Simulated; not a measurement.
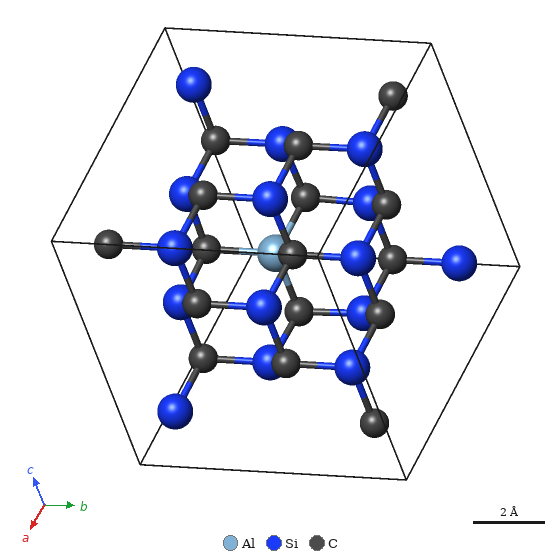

An orthographic ball-and-stick view of the structure, from a general direction. Thin lines show the supercell, with boundary atoms drawn in all their periodic places. The host is SiC, in a cell of 32 sites, and the cell carries a charge of -1.

Name the defect and give its surroundings.

Aluminium on a silicon site (a substitutional impurity). It is bonded to four C in a tetrahedral arrangement at about 2.0 Å.

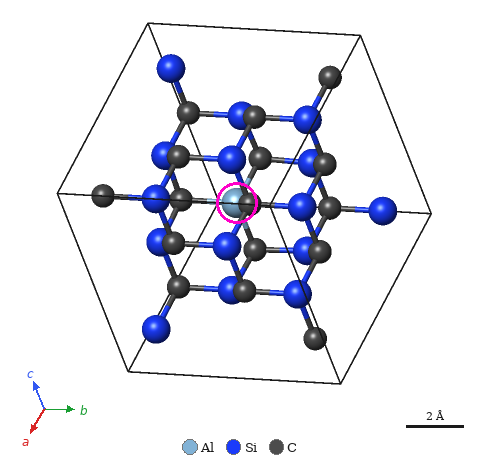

The same cell with a ring at the defect's site.

The atoms were relaxed in the host's cell with DFT PBE, scalar-relativistic, plane waves, PAW.

The PBE relaxation behind this (32 atoms in its input) took 7.2 s of wall time on 8 threads of Arm Neoverse V1, with a peak memory of 0.68 GiB. The machine was shared, so the time is rough. The program was a development build.
